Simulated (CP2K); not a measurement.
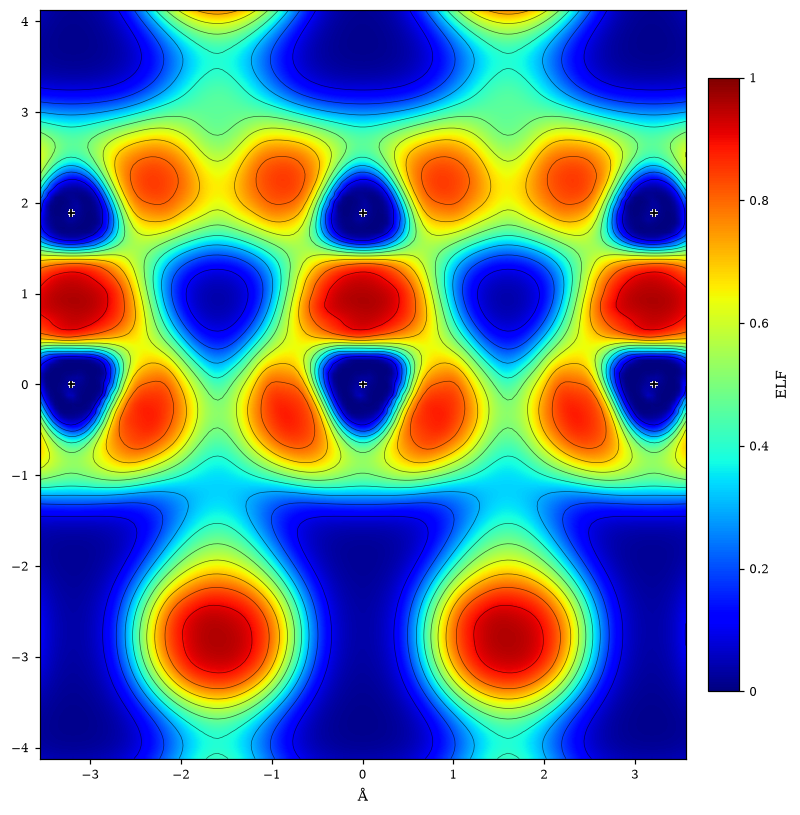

The electron localisation function on a plane through atoms (crosses mark nuclei in the plane).

The calculation used Kohn-Sham DFT of a periodic cell, PBE, GTH-PBE with UZH-TZVP basis in CP2K.

Candidates:
A. C, a = 2.52 Å, b = 2.52 Å, c = 8.24 Å, α = 90.00°, β = 90.00°, γ = 120.00°. Space group P6₃/mmc; not relaxed (largest force 0.3 eV/Å); computed pressure about 4 GPa in this cell.
B. BP, a = 3.21 Å, b = 3.21 Å, c = 7.55 Å, α = 90.00°, β = 90.00°, γ = 120.00°. Space group R3m; changed on purpose from its base cell (strain c = -0.04); not relaxed (largest force 0.5 eV/Å); computed pressure about 8 GPa in this cell.

### Which candidate gave the map?

Candidate B: BP on the (100) plane of the conventional cell, which holds P and B. B–P (1.89 Å): the ELF peaks at about 0.95 between the atoms; a shared electron pair.

Timing: of two timed runs behind this (inputs of 2 to 8 atoms), the shorter took 38 s of wall time and the longer 2.2 min, on one thread of Arm Neoverse V2. Among them: PBE single point, 2.2 min. The hosts were shared with other jobs.
